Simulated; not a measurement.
A series of calculations on AlGaN$_{2}$

**1. One mode**

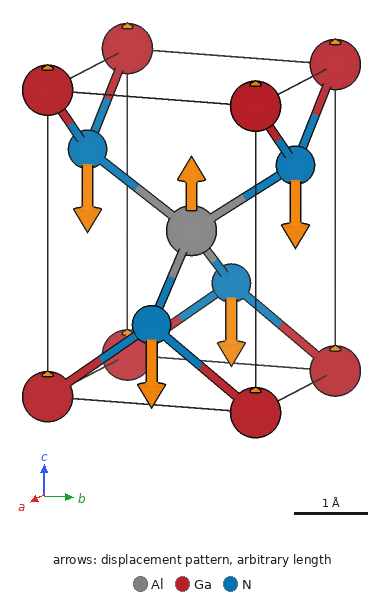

One vibrational mode of a crystal of AlGaN2 relaxed at 18 GPa at the zone centre. Displacements are drawn as orange arrows; their common scale and sign are arbitrary. A ball-and-stick model of the cell of the calculation, seen slightly off an axis.

These are results of DFT PBEsol, scalar-relativistic, plane waves, PAW, not measurements. (plane-wave cutoff 420 eV; k-point mesh 8 × 8 × 6; occupations fixed; target pressure 18 GPa; no spin polarisation)

Frequencies are those without the non-analytic (LO–TO) term.

Question: Describe the mode and give its frequency.

Answer: This is the B₂ mode at 682 cm⁻¹, optical level 4 of 6, counted from below, infrared- and Raman-active by symmetry. The N sublattice moves against the Al and Ga sublattices, along c; the kinetic energy is shared as N 61 %, Al 38 %, Ga 1 %. Its infrared intensity is 28 (D/Å)²/amu.

**2. One mode**

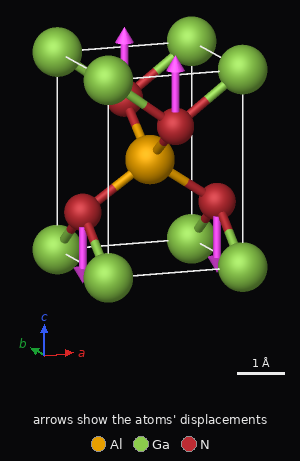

One vibrational mode of solid AlGaN$_{2}$ relaxed at 7 GPa at the zone centre. The pink arrows are the displacements of the atoms (eigenvector over the root of the mass), of arbitrary overall length and sign. Style: ball-and-stick. Shown: the cell of the calculation, slightly off an axis.

Level of theory: DFT PBEsol, scalar-relativistic, plane waves, PAW. (plane-wave cutoff 420 eV; k-point mesh 8 × 8 × 6; occupations fixed; target pressure 7 GPa; no spin polarisation)

Frequencies are those without the non-analytic (LO–TO) term.

### What mode is this, and where does it lie in the spectrum?

This is the A₁ mode at 715 cm⁻¹, the highest optical level, Raman-active by symmetry. The Al and Ga atoms stay at rest; all motion is along c; atoms of one kind move against one another, with no net shift of their sublattice.

**3. Softest mode**

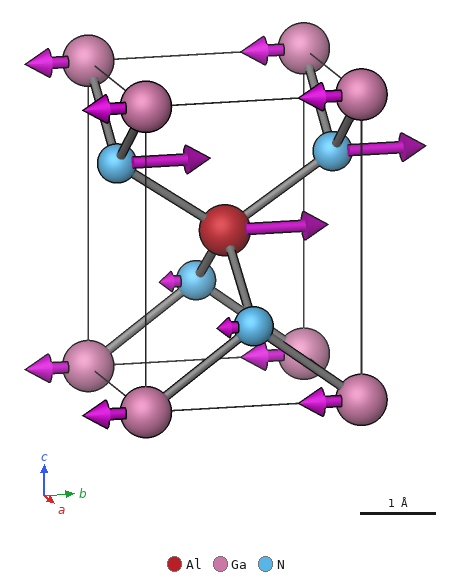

The lowest optical mode of solid AlGaN2 relaxed at 35 GPa, space group P-4m2 (No. 115), at the zone centre. The purple arrows are the displacements of the atoms (eigenvector over the root of the mass), of arbitrary overall length and sign. A ball-and-stick model of the cell of the calculation, seen slightly off an axis.

Theory: DFT PBEsol, scalar-relativistic, plane waves, PAW.

The input:
```yaml
crystal:
  lattice:
    - [3.007909867, 0.0, 0.0]
    - [0.0, 3.007909867, 0.0]
    - [0.0, 0.0, 4.2130616041]
  atoms:
    - { symbol: Al, position: [0.5, 0.5, 0.5] }
    - { symbol: Ga, position: [0.0, 0.0, 0.0] }
    - { symbol: "N", position: [0.5, 0.0, 0.7390460667] }
    - { symbol: "N", position: [0.0, 0.5, 0.2609539333] }
basis:
  ecutwfc: 420
kpoints:
  mp_grid: { grid: [8, 8, 6] }
hamiltonian:
  xc: pbesol
scf:
  occupations: { method: fixed }
output:
  eigenvalues: true
phonons:
  method: dfpt
  dielectric: true
  rigid_motions: translations
  eigenvectors: true
```

Run as
```bash
dft run input.yaml --threads 1 --pin off --max-ram 3072MiB --backend cpu --events-out ev --progress --plain --runs-dir out
```

Frequencies are those without the non-analytic (LO–TO) term.

Q: Is the structure stable against all modes at this point?

A: Yes: this softest mode has a real frequency, and so have all others here. That speaks for this wave vector alone: the rest of the zone isn't judged here. This is the E mode (doubly degenerate; one member of the set is drawn) at 30.6 meV, the lowest optical level, infrared- and Raman-active by symmetry. All motion is along b; it mainly bends the Al–N, Ga–N bonds; the kinetic energy is shared as Al 46 %, Ga 32 %, N 22 %. Its infrared intensity is 0.12 (D/Å)²/amu for the set.

Cost: 3 timed runs behind this (PBEsol phonon) needed 80 to 87 s of wall time each, on one thread of Intel Xeon Platinum 8488C (Sapphire Rapids). The hosts were shared with other jobs. The program was a development build.
